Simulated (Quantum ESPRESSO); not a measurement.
## Electronic-structure run of TiO2

The run: band-structure run of TiO2 (I4₁/amd, 6 atoms in the cell). Method and program: Kohn-Sham DFT of a periodic cell, LDA, GBRV 1.5 LDA, no spin polarisation (Quantum ESPRESSO 7.5).

The structure derives from an entry of the Crystallography Open Database.

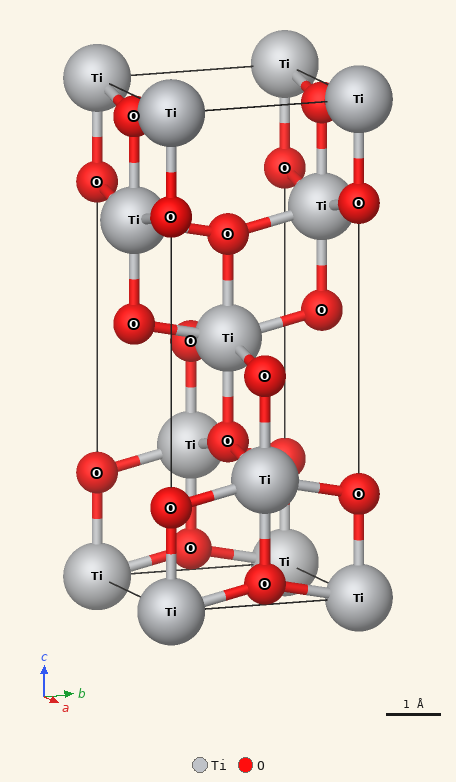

Figure 1. The structure as given in the input (ball-and-stick view of the cell 2 times as large as that of the calculation, set on its symmetry axes, seen slightly off an axis).

Input file
```
&CONTROL
  calculation = 'scf'
  prefix = 'pwscf'
  outdir = './tmp'
  pseudo_dir = './pseudo'
  tprnfor = .true.
  tstress = .true.
  disk_io = 'low'
/
&SYSTEM
  ibrav = 0
  celldm(1) = 8
  nat = 6
  ntyp = 2
  ecutwfc = 45
  ecutrho = 360
  nbnd = 33
  occupations = 'smearing'
  smearing = 'fd'
  degauss = 0.00367493
/
&ELECTRONS
  conv_thr = 1.2d-09
  electron_maxstep = 120
  mixing_beta = 0.5
/
ATOMIC_SPECIES
Ti    47.8670 ti_lda_v1.4.uspp.F.UPF
O     15.9990 o_lda_v1.2.uspp.F.UPF
CELL_PARAMETERS alat
 -0.4469438500506   0.4469438500506   1.1237492615853
  0.4469438500506  -0.4469438500506   1.1237492615853
  0.4469438500506   0.4469438500506  -1.1237492615853
ATOMIC_POSITIONS crystal
Ti     0.7500000000    0.2500000000    0.5000000000
Ti     0.0000000000    0.0000000000    0.0000000000
O      0.7919000000    0.7919000000    0.0000000000
O      0.5419000000    0.0419000000    0.5000000000
O      0.9581000000    0.4581000000    0.5000000000
O      0.2081000000    0.2081000000    0.0000000000
K_POINTS automatic
10 10 10 0 0 0
```

File bands.in
```
&CONTROL
  calculation = 'bands'
  prefix = 'pwscf'
  outdir = './tmp'
  pseudo_dir = './pseudo'
  disk_io = 'low'
  verbosity = 'high'
/
&SYSTEM
  ibrav = 0
  celldm(1) = 8
  nat = 6
  ntyp = 2
  ecutwfc = 45
  ecutrho = 360
  nbnd = 33
  occupations = 'smearing'
  smearing = 'fd'
  degauss = 0.00367493
/
&ELECTRONS
  conv_thr = 1d-08
  electron_maxstep = 120
  mixing_beta = 0.5
  diago_full_acc = .true.
  startingwfc = 'random'
/
ATOMIC_SPECIES
Ti    47.8670 ti_lda_v1.4.uspp.F.UPF
O     15.9990 o_lda_v1.2.uspp.F.UPF
CELL_PARAMETERS alat
 -0.4469438500506   0.4469438500506   1.1237492615853
  0.4469438500506  -0.4469438500506   1.1237492615853
  0.4469438500506   0.4469438500506  -1.1237492615853
ATOMIC_POSITIONS crystal
Ti     0.7500000000    0.2500000000    0.5000000000
Ti     0.0000000000    0.0000000000    0.0000000000
O      0.7919000000    0.7919000000    0.0000000000
O      0.5419000000    0.0419000000    0.5000000000
O      0.9581000000    0.4581000000    0.5000000000
O      0.2081000000    0.2081000000    0.0000000000
K_POINTS crystal
60
 0.0000000000  0.0000000000  0.0000000000 1
-0.0555555556  0.0555555556  0.0000000000 1
-0.1111111111  0.1111111111  0.0000000000 1
-0.1666666667  0.1666666667  0.0000000000 1
-0.2222222222  0.2222222222  0.0000000000 1
-0.2777777778  0.2777777778  0.0000000000 1
-0.3333333333  0.3333333333  0.0000000000 1
-0.3888888889  0.3888888889  0.0000000000 1
-0.4444444444  0.4444444444  0.0000000000 1
-0.5000000000  0.5000000000  0.0000000000 1
-0.5000000000  0.5000000000 -0.0790928267 1
-0.4579092827  0.4579092827 -0.1211835440 1
-0.4158185653  0.4158185653 -0.1632742614 1
-0.3737278480  0.3737278480 -0.2053649787 1
-0.3316371307  0.3316371307 -0.2474556960 1
-0.2895464134  0.2895464134 -0.2895464134 1
-0.2481826400  0.2481826400 -0.2481826400 1
-0.2068188667  0.2068188667 -0.2068188667 1
-0.1654550933  0.1654550933 -0.1654550933 1
-0.1240913200  0.1240913200 -0.1240913200 1
-0.0827275467  0.0827275467 -0.0827275467 1
-0.0413637733  0.0413637733 -0.0413637733 1
 0.0000000000  0.0000000000  0.0000000000 1
 0.1000000000  0.1000000000 -0.1000000000 1
 0.2000000000  0.2000000000 -0.2000000000 1
 0.3000000000  0.3000000000 -0.3000000000 1
 0.4000000000  0.4000000000 -0.4000000000 1
 0.5000000000  0.5000000000 -0.5000000000 1
 0.4579092827  0.5420907173 -0.5420907173 1
 0.4158185653  0.5841814347 -0.5841814347 1
 0.3737278480  0.6262721520 -0.6262721520 1
 0.3316371307  0.6683628693 -0.6683628693 1
 0.2895464134  0.7104535866 -0.7104535866 1
 0.1447732067  0.6052267933 -0.6052267933 1
 0.0000000000  0.5000000000 -0.5000000000 1
-0.0312500000  0.5312500000 -0.4687500000 1
-0.0625000000  0.5625000000 -0.4375000000 1
-0.0937500000  0.5937500000 -0.4062500000 1
-0.1250000000  0.6250000000 -0.3750000000 1
-0.1562500000  0.6562500000 -0.3437500000 1
-0.1875000000  0.6875000000 -0.3125000000 1
-0.2187500000  0.7187500000 -0.2812500000 1
-0.2500000000  0.7500000000 -0.2500000000 1
-0.1403023911  0.8069690578 -0.3333333333 1
-0.0306047822  0.8639381155 -0.4166666667 1
 0.0790928267  0.9209071733 -0.5000000000 1
 0.1211835440  0.8788164560 -0.5000000000 1
 0.1632742614  0.8367257386 -0.5000000000 1
 0.2053649787  0.7946350213 -0.5000000000 1
 0.2474556960  0.7525443040 -0.5000000000 1
 0.2895464134  0.7104535866 -0.5000000000 1
 0.3316371307  0.6683628693 -0.5000000000 1
 0.3737278480  0.6262721520 -0.5000000000 1
 0.4158185653  0.5841814347 -0.5000000000 1
 0.4579092827  0.5420907173 -0.5000000000 1
 0.5000000000  0.5000000000 -0.5000000000 1
-0.5000000000  0.5000000000  0.0000000000 1
-0.4166666667  0.5833333333 -0.0833333333 1
-0.3333333333  0.6666666667 -0.1666666667 1
-0.2500000000  0.7500000000 -0.2500000000 1
```

Launched with:
```bash
OMP_NUM_THREADS=1 mpirun -n 2 pw.x -nk 2 -in pw.in > pw.out
OMP_NUM_THREADS=1 mpirun -n 2 pw.x -nk 2 -in bands.in > bands.out
```

The program's output
```
This program is part of the open-source Quantum ESPRESSO suite
     for quantum simulation of materials; please cite
         "P. Giannozzi et al., J. Phys.:Condens. Matter 21 395502 (2009);
         "P. Giannozzi et al., J. Phys.:Condens. Matter 29 465901 (2017);
         "P. Giannozzi et al., J. Chem. Phys. 152 154105 (2020);
          URL
     in publications or presentations arising from this work. More details at

     Message from routine setup:
     using ibrav=0 with symmetry is DISCOURAGED, use correct ibrav instead

     K-points division:     npool     =       2
     Subspace diagonalization in iterative solution of the eigenvalue problem:
     a serial algorithm will be used

     G-vector sticks info
     --------------------
     sticks:   dense  smooth     PW     G-vecs:    dense   smooth      PW
     Sum        2609    1295    463                53139    18763    3975

     Using Slab Decomposition

     bravais-lattice index     =            0
     lattice parameter (alat)  =       8.0000  a.u.
     unit-cell volume          =     459.7326 (a.u.)^3
     number of atoms/cell      =            6
     number of atomic types    =            2
     number of electrons       =        48.00
     number of Kohn-Sham states=           33
     kinetic-energy cutoff     =      45.0000  Ry
     charge density cutoff     =     360.0000  Ry
     scf convergence threshold =      1.2E-09
     mixing beta               =       0.5000
     number of iterations used =            8  plain     mixing
     Exchange-correlation= SLA  PZ   NOGX NOGC
                           (   1   1   0   0   0   0   0)

     celldm(1)=   8.000000  celldm(2)=   0.000000  celldm(3)=   0.000000
     celldm(4)=   0.000000  celldm(5)=   0.000000  celldm(6)=   0.000000

     crystal axes: (cart. coord. in units of alat)
               a(1) = (  -0.446944   0.446944   1.123749 )
               a(2) = (   0.446944  -0.446944   1.123749 )
               a(3) = (   0.446944   0.446944  -1.123749 )

     reciprocal axes: (cart. coord. in units 2 pi/alat)
               b(1) = ( -0.000000  1.118709  0.444939 )
               b(2) = (  1.118709 -0.000000  0.444939 )
               b(3) = (  1.118709  1.118709  0.000000 )

     PseudoPot. # 1 for Ti read from file:
     ti_lda_v1.4.uspp.F.UPF
     Pseudo is Ultrasoft + core correction, Zval = 12.0
     Generated by new atomic code, or converted to UPF format
     Using radial grid of  851 points,  6 beta functions with:
                l(1) =   0
                l(2) =   0
                l(3) =   1
                l(4) =   1
                l(5) =   2
                l(6) =   2
     Q(r) pseudized with  6 coefficients,  rinner =    1.000   1.000   1.000
                                                       1.000   1.000

     PseudoPot. # 2 for O  read from file:
     o_lda_v1.2.uspp.F.UPF
     Pseudo is Ultrasoft + core correction, Zval =  6.0
     Generated by new atomic code, or converted to UPF format
     Using radial grid of  737 points,  5 beta functions with:
                l(1) =   0
                l(2) =   0
                l(3) =   1
                l(4) =   1
                l(5) =   2
     Q(r) pseudized with  8 coefficients,  rinner =    0.900   0.900   0.900
                                                       0.900   0.900

     atomic species   valence    mass     pseudopotential
     Ti               12.00    47.86700     Ti( 1.00)
     O                 6.00    15.99900     O ( 1.00)

     16 Sym. Ops., with inversion, found ( 8 have fractional translation)

   Cartesian axes

     site n.     atom                  positions (alat units)
         1        Ti     tau(   1) = (   0.0000000   0.4469439   0.5618746  )
         2        Ti     tau(   2) = (   0.0000000   0.0000000   0.0000000  )
         3        O      tau(   3) = (   0.0000000   0.0000000   1.7797941  )
         4        O      tau(   4) = (  -0.0000000   0.4469439   0.0941702  )
         5        O      tau(   5) = (   0.0000000   0.4469439   1.0295791  )
         6        O      tau(   6) = (   0.0000000   0.0000000   0.4677044  )

     number of k points=   102  Fermi-Dirac smearing, width (Ry)=  0.0037

     Number of k-points >= 100: set verbosity='high' to print them.

     Dense  grid:    53139 G-vectors     FFT dimensions: (  64,  64,  64)

     Smooth grid:    18763 G-vectors     FFT dimensions: (  48,  48,  48)

     Check: negative core charge=   -0.000011

     Initial potential from superposition of free atoms

     starting charge      45.9999, renormalised to      48.0000

     negative rho (up, down):  1.573E-03 0.000E+00
     Starting wfcs are   36 randomized atomic wfcs

     Self-consistent Calculation

     iteration #  1     ecut=    45.00 Ry     beta= 0.50
     Davidson diagonalization with overlap
     ethr =  1.00E-02,  avg # of iterations =  2.0

     negative rho (up, down):  2.082E-03 0.000E+00

     total energy              =    -367.95182010 Ry
     estimated scf accuracy    <       1.12778664 Ry

     iteration #  2     ecut=    45.00 Ry     beta= 0.50
     Davidson diagonalization with overlap
     ethr =  2.35E-03,  avg # of iterations =  3.9

     negative rho (up, down):  1.472E-03 0.000E+00

     total energy              =    -367.76753565 Ry
     estimated scf accuracy    <       3.60593411 Ry

     iteration #  3     ecut=    45.00 Ry     beta= 0.50
     Davidson diagonalization with overlap
     ethr =  2.35E-03,  avg # of iterations =  3.1

     negative rho (up, down):  1.511E-03 0.000E+00

     total energy              =    -368.41539551 Ry
     estimated scf accuracy    <       0.10697037 Ry

     iteration #  4     ecut=    45.00 Ry     beta= 0.50
     Davidson diagonalization with overlap
     ethr =  2.23E-04,  avg # of iterations =  2.0

     negative rho (up, down):  1.504E-03 0.000E+00

     total energy              =    -368.42892760 Ry
     estimated scf accuracy    <       0.00391124 Ry

     iteration #  5     ecut=    45.00 Ry     beta= 0.50
     Davidson diagonalization with overlap
     ethr =  8.15E-06,  avg # of iterations =  4.1

     negative rho (up, down):  1.494E-03 0.000E+00

     total energy              =    -368.42997618 Ry
     estimated scf accuracy    <       0.00023892 Ry

     iteration #  6     ecut=    45.00 Ry     beta= 0.50
     Davidson diagonalization with overlap
     ethr =  4.98E-07,  avg # of iterations =  2.5

     negative rho (up, down):  1.497E-03 0.000E+00

     total energy              =    -368.43001742 Ry
     estimated scf accuracy    <       0.00000784 Ry

     iteration #  7     ecut=    45.00 Ry     beta= 0.50
     Davidson diagonalization with overlap
     ethr =  1.63E-08,  avg # of iterations =  3.2

     negative rho (up, down):  1.499E-03 0.000E+00

     total energy              =    -368.43001931 Ry
     estimated scf accuracy    <       0.00000016 Ry

     iteration #  8     ecut=    45.00 Ry     beta= 0.50
     Davidson diagonalization with overlap
     ethr =  3.35E-10,  avg # of iterations =  2.9

     negative rho (up, down):  1.498E-03 0.000E+00

     total energy              =    -368.43001937 Ry
     estimated scf accuracy    <       0.00000006 Ry

     iteration #  9     ecut=    45.00 Ry     beta= 0.50
     Davidson diagonalization with overlap
     ethr =  1.21E-10,  avg # of iterations =  2.0

     negative rho (up, down):  1.498E-03 0.000E+00

     total energy              =    -368.43001938 Ry
     estimated scf accuracy    <          4.3E-09 Ry

     iteration # 10     ecut=    45.00 Ry     beta= 0.50
     Davidson diagonalization with overlap
     ethr =  8.99E-12,  avg # of iterations =  2.0

     negative rho (up, down):  1.498E-03 0.000E+00

     End of self-consistent calculation

     Number of k-points >= 100: set verbosity='high' to print the bands.

     the Fermi energy is     8.0773 ev

!    total energy              =    -368.43001938 Ry
     estimated scf accuracy    <          1.9E-10 Ry
     smearing contrib. (-TS)   =      -0.00000000 Ry
     internal energy E=F+TS    =    -368.43001938 Ry

     The total energy is F=E-TS. E is the sum of the following terms:
     one-electron contribution =    -160.85957328 Ry
     hartree contribution      =     101.00806793 Ry
     xc contribution           =     -64.40164469 Ry
     ewald contribution        =    -244.17686934 Ry

     convergence has been achieved in  10 iterations

     negative rho (up, down):  1.498E-03 0.000E+00

     Forces acting on atoms (cartesian axes, Ry/au):

     atom    1 type  1   force =    -0.00000000    0.00000000    0.00000000
     atom    2 type  1   force =     0.00000000    0.00000000   -0.00000000
     atom    3 type  2   force =     0.00000000    0.00000000    0.00389146
     atom    4 type  2   force =     0.00000000    0.00000000    0.00389146
     atom    5 type  2   force =    -0.00000000   -0.00000000   -0.00389146
     atom    6 type  2   force =    -0.00000000   -0.00000000   -0.00389146

     Total force =     0.007783     Total SCF correction =     0.000004

     Computing stress (Cartesian axis) and pressure

     negative rho (up, down):  1.498E-03 0.000E+00
          total   stress  (Ry/bohr**3)                   (kbar)     P=      -60.31
  -0.00042872   0.00000000   0.00000000          -63.07        0.00        0.00
  -0.00000000  -0.00042872  -0.00000000           -0.00      -63.07       -0.00
   0.00000000  -0.00000000  -0.00037257            0.00       -0.00      -54.81

=------------------------------------------------------------------------------=
   JOB DONE.
=------------------------------------------------------------------------------=
```

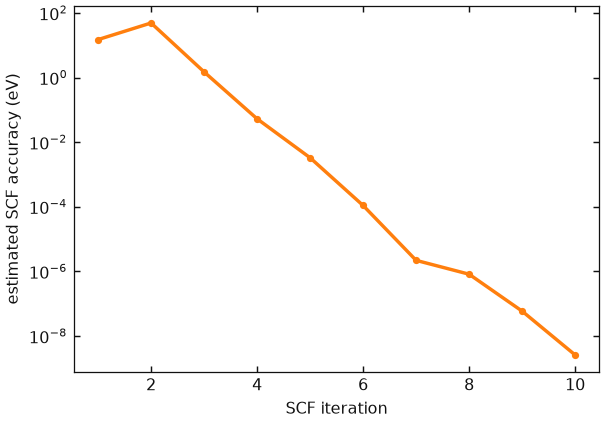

Figure 2. Convergence of the self-consistent field: estimated SCF accuracy against the iteration. The field takes 10 iterations in all.

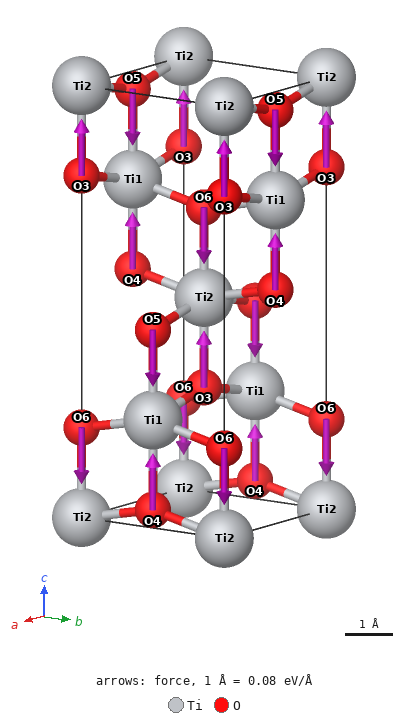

Figure 3. Forces on the atoms as pink arrows (ball-and-stick view of the cell 2 times as large as that of the calculation, set on its symmetry axes, seen at an oblique angle; atoms are numbered from 1 in the order of the input). The largest act on all 4 O atoms (0.10 eV/Å). The geometry is not a stationary point of this energy.

Summary

| quantity | value |
| --- | --- |
| outcome | converged |
| space group (tolerance 0.01 Å) | I4₁/amd (141) |
| electrons treated | 48 |
| free energy | −5012.7458 eV |
| Fermi energy of the self-consistent step | 8.077 eV |
| gap on the k-point mesh | 2.03 eV |
| gap on the band path | 2.02 eV |
| pressure | −6.03 GPa |
| largest force (length of the vector) | 0.100 eV/Å |
| hardware | 2 threads of AMD EPYC (Zen 3), 32 GiB of memory available, shared host |
| wall time | 2.6 min (CPU time 5.1 min) |
| peak memory | 0.44 GiB |

Notes

Notes on the run: negative rho. The cell is under a tension of 6.0 GPa at this level, so it is not at its volume of zero pressure.
